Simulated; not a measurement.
# Ti₃AlN: what the fields show

Input file:

```
crystal:
  lattice:
    - [4.0424281607, 0.0, 0.0]
    - [0.0, 4.0424281607, 0.0]
    - [0.0, 0.0, 4.0424281607]
  atoms:
    - { symbol: Ti, position: [0.5, 0.0, 0.5] }
    - { symbol: Ti, position: [0.5, 0.5, 0.0] }
    - { symbol: Ti, position: [0.0, 0.5, 0.5] }
    - { symbol: Al, position: [0.0, 0.0, 0.0] }
    - { symbol: "N", position: [0.5, 0.5, 0.5] }
basis:
  ecutwfc: 420
kpoints:
  mp_grid: { grid: [10, 10, 10] }
hamiltonian:
  xc: pbe
scf:
  occupations: { method: gaussian, width: 0.1 }
output:
  forces: true
  stress: true
  eigenvalues: true
  write_density: true
  write_potential: true
  elf: true
  volumetric_format: npy
```

Run with:

```sh
dft run input.yaml --threads 1 --pin off --max-ram 2560MiB --backend cpu --events-out ev --progress --plain --runs-dir out
```

Below, planes, directions and counts refer to the conventional cell (a = 4.04 Å, b = 4.04 Å, c = 4.04 Å, α = 90.00°, β = 90.00°, γ = 90.00°).

Space group Pm-3m; a structure taken from a database or generated by program, which may or may not match a known phase; changed on purpose from its base cell (volume × 0.94); computed pressure about 11 GPa in this cell; computed without spin polarisation.

Computed with DFT PBE, scalar-relativistic, plane waves, PAW.

The density is the valence pseudo-density of a PAW calculation; it isn't the true density close to the nuclei.

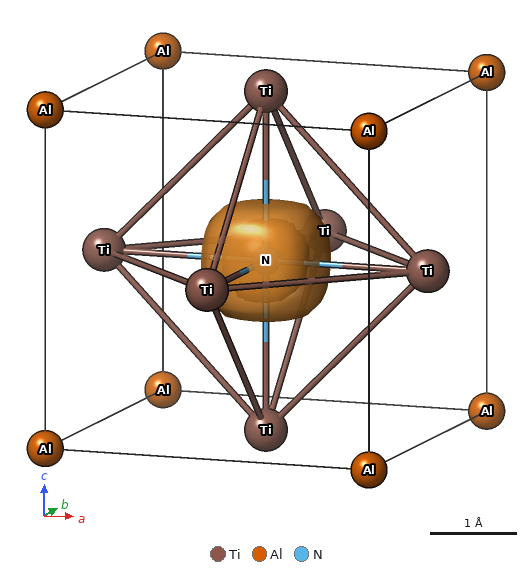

Figure 1. Isosurface of the ELF at 0.75 (orange), seen slightly off an axis. Core shells and regions of very low density are left out. Sticks mark near contacts.

**Where are the electrons localised?**

The ELF exceeds this value in one region wrapped around N (its valence shell), counted in one cell of 5 atoms. Any copies at cell faces, edges or corners count once. Profiles from the grid: Ti–N (2.02 Å): the ELF peaks at about 0.80 in the valence shell of N, 0.6 Å from its nucleus, and is about 0.15 at the midpoint; no shared electron pair shows on this line. Ti–Ti (2.86 Å): the ELF is about 0.20 at the midpoint: no localised pair shows between them.

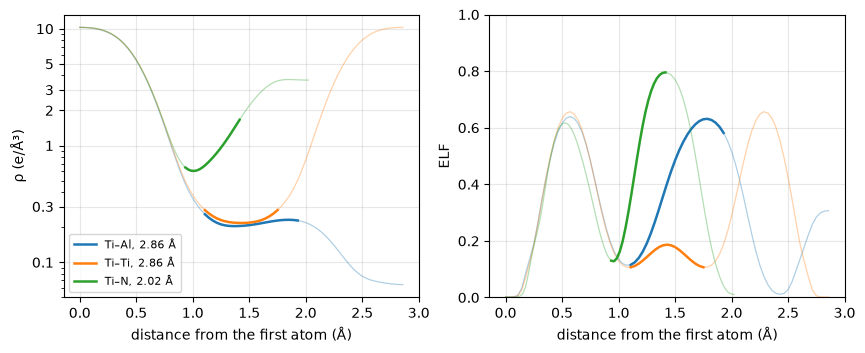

Figure 2. Valence charge density (pseudo) and ELF along straight lines between neighbouring atoms. Thin, pale parts lie inside the atomic spheres.

**What can be read from the curves?**

Ti–Al (2.86 Å): ρ at the midpoint is about 0.21 e/Å³; the ELF is about 0.40 at the midpoint.
Ti–Ti (2.86 Å): ρ at the midpoint is about 0.22 e/Å³; the ELF is about 0.20 at the midpoint (no localised pair shows between them).
Ti–N (2.02 Å): ρ is about 0.61 e/Å³ halfway; the ELF peaks at about 0.80 in the valence shell of N, 0.6 Å from its nucleus, and is about 0.15 at the midpoint (no localised pair shows between them).

**Does the calculation make it a metal, or give it a gap?**

It has no gap at the Fermi level in this calculation; for some compounds with open d or f shells that is a failure of the functional, or of the magnetic order tried, and not a property.

The PBE single point behind this (5 atoms in its input) took 2.3 s of wall time on one thread of AMD EPYC 9R45 (Zen 5), with a peak memory of 0.45 GiB. The host was shared with other jobs. The program was a development build.
